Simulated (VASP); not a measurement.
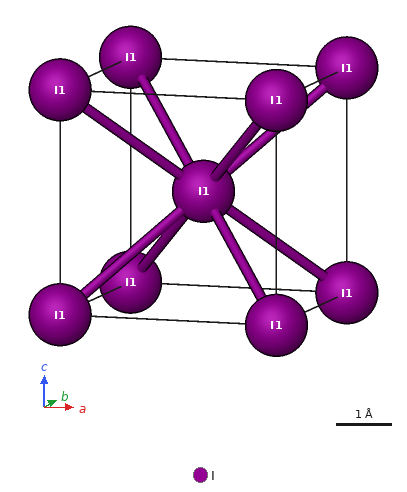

**Figure 1.** The input geometry (ball-and-stick view of the cell 2 times as large as that of the calculation, set on its symmetry axes, seen slightly off an axis; atoms are numbered from 1 in the order of the input). Near neighbours in the crystal (not all of them lie inside the picture): I has 8 I at 3.62 Å.

Geometry relaxation, with input and output: I (part 1 of 2)

- system: I (Im-3m, 1 atom in the cell)
- method: Kohn-Sham DFT of a periodic cell, AM05 with D4, VASP PAW PBE potentials, materialsproject, no spin polarisation (VASP 6.6.1)

The structure derives from a Materials Project entry. Some settings of this run were made unusual or wrong on purpose.

INCAR
```
SYSTEM = I
PREC = Accurate
ENCUT = 600
EDIFF = 1E-7
ISMEAR = 1
SIGMA = 5.0
LREAL = .FALSE.
LASPH = .TRUE.
NELM = 65
ALGO = Normal
ISIF = 3
LWAVE = .FALSE.
LCHARG = .FALSE.
GGA = AM
IVDW = 13
IBRION = 2
NSW = 30
EDIFFG = -0.01
```

KPOINTS
```
regular mesh
0
G
  9 9 9
  0 0 0
```

POSCAR
```
I
1.0
   -2.0893754423      2.0893754423      2.0893754423
    2.0893754423     -2.0893754423      2.0893754423
    2.0893754423      2.0893754423     -2.0893754423
I
1
Cartesian
    0.0000000000      0.0000000000      0.0000000000
```

Machine: 1 thread of Intel Xeon (Granite Rapids), 96 GiB of memory available, shared host.

Run as:
```bash
cat potpaw_PBE.64/I/POTCAR > POTCAR
mpirun -np 1 vasp_std > vasp.out
```

OSZICAR
```
N       E                     dE             d eps       ncg     rms          rms(c)
DAV:   1     0.246321027535E+02    0.24632E+02   -0.27592E+03   490   0.808E+02
DAV:   2    -0.776684112270E+00   -0.25409E+02   -0.24226E+02   679   0.104E+02
DAV:   3    -0.162504850512E+01   -0.84836E+00   -0.84879E+00   588   0.225E+01
DAV:   4    -0.162813911438E+01   -0.30906E-02   -0.31589E-02   791   0.232E+00
DAV:   5    -0.162805183882E+01    0.87276E-04    0.86940E-04   707   0.638E-02    0.239E+00
DAV:   6    -0.162661798651E+01    0.14339E-02   -0.22801E-03   700   0.297E-01    0.137E+00
DAV:   7    -0.162657680038E+01    0.41186E-04   -0.33866E-03   616   0.380E-01    0.106E-01
DAV:   8    -0.162663283574E+01   -0.56035E-04   -0.70355E-05   707   0.920E-02    0.179E-02
DAV:   9    -0.162663193062E+01    0.90511E-06    0.75209E-05   819   0.224E-02    0.468E-03
DAV:  10    -0.162663061729E+01    0.13133E-05    0.24871E-05   679   0.122E-02    0.124E-03
DAV:  11    -0.162663003202E+01    0.58527E-06    0.78301E-06   714   0.448E-03    0.151E-03
DAV:  12    -0.162662955639E+01    0.47563E-06    0.45239E-06   399   0.438E-04    0.568E-04
DAV:  13    -0.162662892225E+01    0.63415E-06    0.61611E-06   371   0.134E-04    0.584E-04
DAV:  14    -0.162662861140E+01    0.31085E-06    0.31260E-06   329  -0.152E-04    0.217E-04
DAV:  15    -0.162662851766E+01    0.93739E-07    0.93969E-07   350  -0.992E-06
   1 F= -.18507115E+01 E0= -.18869550E+01  d E =-.185071E+01
       N       E                     dE             d eps       ncg     rms          rms(c)
DAV:   1    -0.168473409390E+01   -0.58105E-01   -0.90324E-01   490   0.525E+00    0.974E-01
DAV:   2    -0.165378325910E+01    0.30951E-01   -0.42844E-02   497   0.144E+00    0.449E-01
DAV:   3    -0.164310994423E+01    0.10673E-01   -0.35909E-02   497   0.103E+00    0.522E-01
DAV:   4    -0.164313701201E+01   -0.27068E-04   -0.29535E-04   721   0.173E-01    0.545E-01
DAV:   5    -0.164326028403E+01   -0.12327E-03   -0.31932E-05   602   0.513E-02    0.867E-02
DAV:   6    -0.164324063628E+01    0.19648E-04   -0.79773E-05   567   0.667E-02    0.567E-01
DAV:   7    -0.164319412074E+01    0.46516E-04   -0.87652E-06   567   0.251E-02    0.379E-01
DAV:   8    -0.164319062206E+01    0.34987E-05   -0.40171E-08   707   0.384E-03    0.358E-01
DAV:   9    -0.164315695634E+01    0.33666E-04   -0.17021E-05   504   0.318E-02    0.118E-01
DAV:  10    -0.164315180660E+01    0.51497E-05   -0.28529E-06   672   0.146E-02    0.265E-02
DAV:  11    -0.164315094101E+01    0.86559E-06   -0.37442E-07   595   0.520E-03    0.961E-03
DAV:  12    -0.164315092710E+01    0.13911E-07   -0.15560E-09   308   0.132E-03
   2 F= -.18589076E+01 E0= -.18918788E+01  d E =-.819619E-02
       N       E                     dE             d eps       ncg     rms          rms(c)
DAV:   1    -0.171848749542E+01   -0.75337E-01   -0.13267E+00   490   0.632E+00    0.118E+00
DAV:   2    -0.167245688306E+01    0.46031E-01   -0.64758E-02   490   0.175E+00    0.544E-01
DAV:   3    -0.165676366424E+01    0.15693E-01   -0.53667E-02   504   0.126E+00    0.619E-01
DAV:   4    -0.165680214254E+01   -0.38478E-04   -0.42025E-04   707   0.204E-01    0.642E-01
DAV:   5    -0.165698204181E+01   -0.17990E-03   -0.60108E-05   546   0.723E-02    0.140E-01
DAV:   6    -0.165691505662E+01    0.66985E-04   -0.13114E-04   574   0.762E-02    0.556E-01
DAV:   7    -0.165688250670E+01    0.32550E-04    0.15563E-05   637   0.195E-02    0.443E-01
DAV:   8    -0.165687909683E+01    0.34099E-05    0.59736E-05   490   0.170E-03    0.449E-01
DAV:   9    -0.165683642597E+01    0.42671E-04    0.72672E-06   504   0.266E-02    0.253E-01
DAV:  10    -0.165682085982E+01    0.15566E-04   -0.46323E-06   539   0.189E-02    0.120E-01
DAV:  11    -0.165681667840E+01    0.41814E-05   -0.12615E-06   560   0.953E-03    0.535E-02
DAV:  12    -0.165681489156E+01    0.17868E-05   -0.12626E-06   560   0.895E-03    0.738E-03
DAV:  13    -0.165681491430E+01   -0.22740E-07   -0.24000E-08   301   0.181E-03
   3 F= -.18629967E+01 E0= -.18925664E+01  d E =-.122853E-01
       N       E                     dE             d eps       ncg     rms          rms(c)
DAV:   1    -0.166221629775E+01   -0.54014E-02   -0.67912E-02   490   0.144E+00    0.268E-01
DAV:   2    -0.165985408995E+01    0.23622E-02   -0.32674E-03   490   0.389E-01    0.119E-01
DAV:   3    -0.165905477258E+01    0.79932E-03   -0.27128E-03   511   0.281E-01    0.127E-01
DAV:   4    -0.165905691061E+01   -0.21380E-05   -0.21324E-05   693   0.457E-02    0.134E-01
DAV:   5    -0.165906894961E+01   -0.12039E-04   -0.36535E-06   553   0.140E-02    0.417E-02
DAV:   6    -0.165908147530E+01   -0.12526E-04   -0.80024E-06   546   0.275E-02    0.234E-01
DAV:   7    -0.165906820059E+01    0.13275E-04   -0.27843E-06   525   0.136E-02    0.122E-01
DAV:   8    -0.165906740310E+01    0.79749E-06   -0.61013E-08   434   0.253E-03    0.112E-01
DAV:   9    -0.165906240584E+01    0.49973E-05   -0.19450E-06   497   0.108E-02    0.346E-02
DAV:  10    -0.165906149834E+01    0.90749E-06   -0.24610E-07   574   0.429E-03    0.940E-03
DAV:  11    -0.165906127929E+01    0.21905E-06   -0.23274E-08   266   0.135E-03    0.125E-03
DAV:  12    -0.165906123376E+01    0.45533E-07   -0.58975E-09   266   0.839E-04
   4 F= -.18631653E+01 E0= -.18920591E+01  d E =-.124539E-01
```

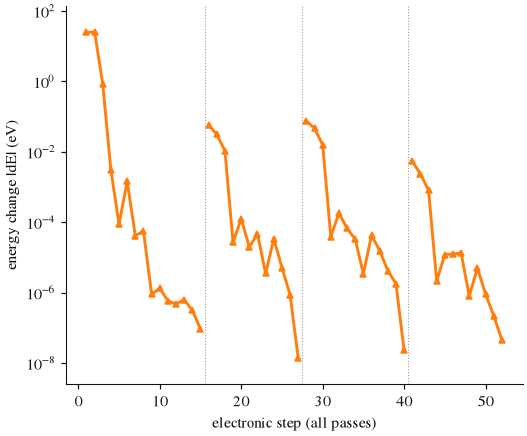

**Figure 2.** Convergence of the self-consistent field: energy change |dE| against the electronic step. Each stretch between dotted lines is the SCF of one geometry step of a relaxation. The 4 ionic steps take 12 to 15 electronic steps each. The density is held fixed in the first few steps, and dE rises again when its update begins.

Parts of OUTCAR
```
SYSTEM = I
   PREC = Accurate
   ENCUT = 600
   EDIFF = 1E-7
   ISMEAR = 1
   LREAL = .FALSE.
   LASPH = .TRUE.
   NELM = 65
   ISIF = 3
   GGA = AM
   IVDW = 13
   IBRION = 2
   NSW = 30
   EDIFFG = -0.01

 ion  position               nearest neighbor table
   1  0.000  0.000  0.000-

  LATTYP: Found a body centered cubic cell.
 ALAT       =     4.1787508846

  Lattice vectors:

 A1 = (  -2.0893754423,   2.0893754423,   2.0893754423)
 A2 = (   2.0893754423,  -2.0893754423,   2.0893754423)
 A3 = (   2.0893754423,   2.0893754423,  -2.0893754423)

Analysis of symmetry for initial positions (statically):
=====================================================================
 Subroutine PRICEL returns:
 Original cell was already a primitive cell.

 Routine SETGRP: Setting up the symmetry group for a
 body centered cubic supercell.

 Subroutine GETGRP returns: Found 48 space group operations
 (whereof 48 operations were pure point group operations)
 out of a pool of 48 trial point group operations.

The static configuration has the point symmetry O_h .

Analysis of symmetry for dynamics (positions and initial velocities):
=====================================================================
 Subroutine PRICEL returns:
 Original cell was already a primitive cell.

 Routine SETGRP: Setting up the symmetry group for a
 body centered cubic supercell.

 Subroutine GETGRP returns: Found 48 space group operations
 (whereof 48 operations were pure point group operations)
 out of a pool of 48 trial point group operations.

The dynamic configuration has the point symmetry O_h .

 Subroutine INISYM returns: Found 48 space group operations
 (whereof 48 operations are pure point group operations),
 and found     1 'primitive' translations

----------------------------------------------------------------------------------------

                                     Primitive cell

  volume of cell :      36.4846

  direct lattice vectors                    reciprocal lattice vectors
    -2.089375442  2.089375442  2.089375442     0.000000000  0.239305962  0.239305962
     2.089375442 -2.089375442  2.089375442     0.239305962  0.000000000  0.239305962
     2.089375442  2.089375442 -2.089375442     0.239305962  0.239305962  0.000000000

  length of vectors
     3.618904422  3.618904422  3.618904422     0.338429737  0.338429737  0.338429737

  position of ions in fractional coordinates (direct lattice)
     0.000000000  0.000000000  0.000000000

  ion indices of the primitive-cell ions
   primitive index   ion index
                 1           1

----------------------------------------------------------------------------------------

 KPOINTS: regular mesh

Automatic generation of k-mesh.
 Grid dimensions read from file:
 generate k-points for:    9    9    9

 Generating k-lattice:

  Cartesian coordinates                     Fractional coordinates (reciprocal lattice)
     0.000000000  0.026589551  0.026589551     0.111111111  0.000000000  0.000000000
     0.026589551  0.000000000  0.026589551     0.000000000  0.111111111  0.000000000
     0.026589551  0.026589551  0.000000000     0.000000000  0.000000000  0.111111111

  Length of vectors
     0.037603304  0.037603304  0.037603304

  Shift w.r.t. Gamma in fractional coordinates (k-lattice)
     0.000000000  0.000000000  0.000000000

 Subroutine IBZKPT returns following result:
 ===========================================

 Found     35 irreducible k-points:

 Following reciprocal coordinates:
            Coordinates               Weight
  0.000000  0.000000  0.000000      1.000000
  0.111111  0.000000  0.000000     12.000000
  0.222222  0.000000  0.000000     12.000000
  0.333333  0.000000  0.000000     12.000000
  0.444444  0.000000  0.000000     12.000000
  0.111111  0.111111  0.000000     24.000000
  0.222222  0.111111  0.000000     48.000000
  0.333333  0.111111  0.000000     48.000000
  0.444444  0.111111  0.000000     24.000000
  0.222222  0.222222  0.000000     24.000000
  0.333333  0.222222 -0.000000     48.000000
  0.333333  0.333333  0.000000      8.000000
  0.111111  0.111111  0.111111      8.000000
  0.222222  0.111111  0.111111     24.000000
  0.333333  0.111111  0.111111     24.000000
 -0.111111  0.111111  0.111111      6.000000
  0.222222  0.222222  0.111111     24.000000
  0.333333  0.222222  0.111111     24.000000
 -0.222222  0.222222  0.111111     24.000000
 -0.333333  0.333333  0.111111     24.000000
 -0.222222  0.333333  0.111111     24.000000
 -0.444444  0.444444  0.111111     24.000000
 -0.333333  0.444444  0.111111     48.000000
 -0.444444 -0.444444  0.111111     24.000000
 [... further k-points ...]
   k-points           NKPTS =     35   k-points in BZ     NKDIM =     35   number of bands    NBANDS=      7
   number of dos      NEDOS =    301   number of ions     NIONS =      1
   total plane-waves  NPLWV =  27000
   dimension x,y,z NGX =    30 NGY =   30 NGZ =   30
   dimension x,y,z NGXF=    60 NGYF=   60 NGZF=   60
   ions per type =               1
   NGX,Y,Z   is equivalent  to a cutoff of  13.78, 13.78, 13.78 a.u.
   NGXF,Y,Z  is equivalent  to a cutoff of  27.56, 27.56, 27.56 a.u.
 SYSTEM =  I
   PREC   = accura    normal or accurate (medium, high low for compatibility)
   ISTART =      0    job   : 0-new  1-cont  2-samecut
   ICHARG =      2    charge: 1-file 2-atom 10-const
   ISPIN  =      1    spin polarized calculation?
   LNONCOLLINEAR =      F non collinear calculations
   LSORBIT =      F    spin-orbit coupling
   LASPH  =      T    aspherical Exc in radial PAW
   ENCUT  =  600.0 eV  44.10 Ry    6.64 a.u.   7.23  7.23  7.23*2*pi/ulx,y,z
   NELM   =     65;   NELMIN=  2; NELMDL= -5     # of ELM steps
   EDIFF  = 0.1E-06   stopping-criterion for ELM
   LREAL  =      F    real-space projection
   EDIFFG = -.1E-01   stopping-criterion for IOM
   NSW    =     30    number of steps for IOM
   IBRION =      2    ionic relax: 0-MD 1-quasi-New 2-CG
   NFREE  =      1    steps in history (QN), initial steepest desc. (CG)
   ISIF   =      3    stress and relaxation
   ISYM   =      2    0-nonsym 1-usesym 2-fastsym
   POTIM  = 0.5000    time-step for ionic-motion
   TEBEG  =    0.0;   TEEND  =   0.0 temperature during run
   PSTRESS=    0.0 pullay stress
   NELECT =       7.0000    total number of electrons
   NUPDOWN=      -1.0000    fix difference up-down
   EMIN   =  10.00;   EMAX   =-10.00  energy-range for DOS
   EFERMI =   0.00;   METHOD = LEGACY
   ISMEAR =     1;   SIGMA  =   5.00  broadening in eV -4-tet -1-fermi 0-gaus
   EFERMI_NEDOS =   21; number of points for ismear=-14 and -15
   IALGO  =     38    algorithm
   IMIX   =      4    mixing-type and parameters
     AMIX     =   0.40;   BMIX     =  1.00
     AMIX_MAG =   1.60;   BMIX_MAG =  1.00
  volume/ion in A,a.u.               =      36.48       246.21
  Fermi-wavevector in a.u.,A,eV,Ry     =   0.944215  1.784308 12.130172  0.891543
  Thomas-Fermi vector in A             =   2.071998
   LORBIT       =      0    0 simple, 1 ext, 2 COOP (PROOUT), +10 PAW based schemes
   GGA     = AM    functional components
   LHFCALC =     F    Hartree Fock is set to
   AEXX    =    0.0000 exact exchange contribution
   IVDW    =    13    specifies the selected vdW correction
   VDW_S6         =  1.00000000  s6, scaling of the dipole-dipole dispersion
   VDW_S8         =  1.71885838  s8, scaling of the dipole-quadrupole dispersion
   VDW_A1         =  0.47901431  a1, scaling of the critical radii
   VDW_A2         =  5.96771581  a2, offset of the critical radii
   VDW_S9         =  1.00000000  s9, scaling of the three-body dispersion
   VDW_RADIUS     = 31.75063494  two-body interaction cutoff (in Angstroms)
   VDW_CNRADIUS   = 15.87531747  CN, coordination number cutoff (in Angstroms)
   LEPSILON=     F    determine dielectric tensor
   LRPA    =     F    only Hartree local field effects (RPA)
 conjugate gradient relaxation of ions
 non-spin polarized calculation
 Methfessel and Paxton  Order N= 1 SIGMA  =   5.00
  energy-cutoff  :      600.00
```

Run time: the AM05+D4 cell relaxation behind this took 30 s on one MPI rank of Intel Xeon 6975P-C (Granite Rapids). The machine was shared with other jobs.
